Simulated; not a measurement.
## HfB: molecular dynamics

System: HfB (Fm-3m, 2 atoms in the cell).
Method: DFT PBEsol, scalar-relativistic, plane waves, PAW.

The structure derives from an entry of the Crystallography Open Database. It belongs to a series of runs on one base structure; here: input drawn at random.

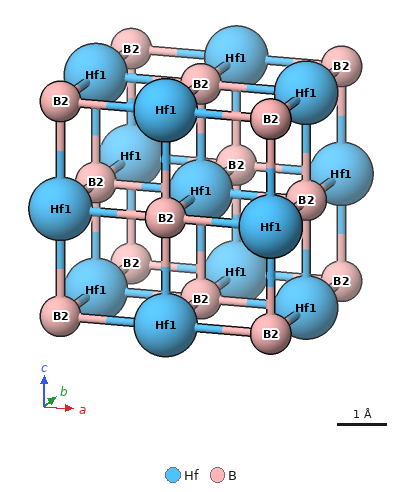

Figure 1. The structure as given in the input (ball-and-stick view of the cell 4 times as large as that of the calculation, set on its symmetry axes, seen slightly off an axis; atoms are numbered from 1 in the order of the input). Near neighbours in the crystal (not all of them lie inside the picture): Hf has 6 B at 2.31 Å; B has 6 Hf at 2.31 Å.

## Outcome

```tsv
quantity	value
outcome	refused by the program
space group of the start (tolerance 0.01 Å)	Fm-3m (225)
hardware	1 CPU thread, shared host
```

## Diagnosis

The program refused the input: “YAML parse error: relax, md: an input makes one kind of run: give each of these sections an input of its own (the manual's quickstart, § A run on a saved structure, says how one follows another)”

## Input file
```yaml
crystal:
  lattice:
    - [0.0, 2.31, 2.31]
    - [2.31, 0.0, 2.31]
    - [2.31, 2.31, 0.0]
  atoms:
    - { symbol: Hf, position: [0.5, 0.5, 0.5] }
    - { symbol: B, position: [0.0, 0.0, 0.0] }
basis:
  ecutwfc: "15 Ha"
kpoints:
  mp_grid: { grid: [6, 6, 6] }
hamiltonian:
  xc: pbesol
scf:
  occupations: { method: gaussian, width: 0.1 }
  max_iter: 50
output:
  forces: true
  stress: true
  eigenvalues: true
relax:
  adjacent_minimum: "off"
  f_tol: 0.02
md:
  timestep: 0.5
  n_steps: 4
  ensemble: nvt_langevin
  temperature: 100
  initial_velocities: maxwell_boltzmann
  seed: 62
```

Command:
```bash
dft run input.yaml --threads 1 --pin off --max-ram 1331MiB --backend cpu --events-out ev --progress --plain --runs-dir out
```

## Output
```
Error: YAML parse error: relax, md: an input makes one kind of run: give each of these sections an input of its own (the manual's quickstart, § A run on a saved structure, says how one follows another)
```

The PBEsol relaxation behind this (2 atoms in its input) lasted 0.01 s of wall time on one thread (processor not recorded). The program was a development build.
